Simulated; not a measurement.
System: CuAsSe₂, space group R3m, 4 atoms in the cell.

```yaml
crystal:
  lattice:
    - [2.19577, 1.26773, 5.87378]
    - [-2.19577, 1.26773, 5.87378]
    - [0.00000, -2.53546, 5.87378]
  atoms:
    - { symbol: Cu, position: [0.50716, 0.50716, 0.50716] }
    - { symbol: As, position: [0.00473, 0.00473, 0.00473] }
    - { symbol: Se, position: [0.86840, 0.86840, 0.86840] }
    - { symbol: Se, position: [0.36871, 0.36871, 0.36871] }
```

Level of theory: DFT PBEsol, scalar-relativistic, plane waves, PAW, no spin polarisation, 9×9×9 k mesh, 420 eV cutoff, Gaussian smearing of 0.02 eV.

What Bader charges does it give?

The Bader charges are As +0.46 e, Cu +0.36 e and Se from −0.48 to −0.35 e. Summed over the cell, As gives up most (0.5 e) and Se takes most (0.8 e).

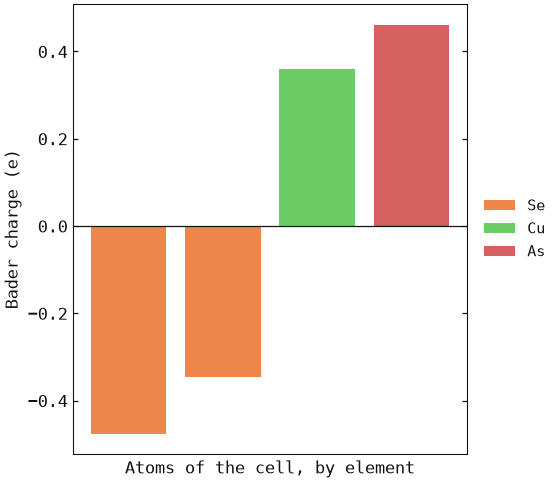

Bader charges of the atoms (positive: electrons lost).

The PBEsol single point behind this (4 atoms in its input) took 2.7 min on one thread (processor not recorded). Launch command: `dft run input.yaml --threads 1 --pin off --max-ram 2560MiB --backend cpu --events-out ev --progress --plain --runs-dir out`. The program was a development build.
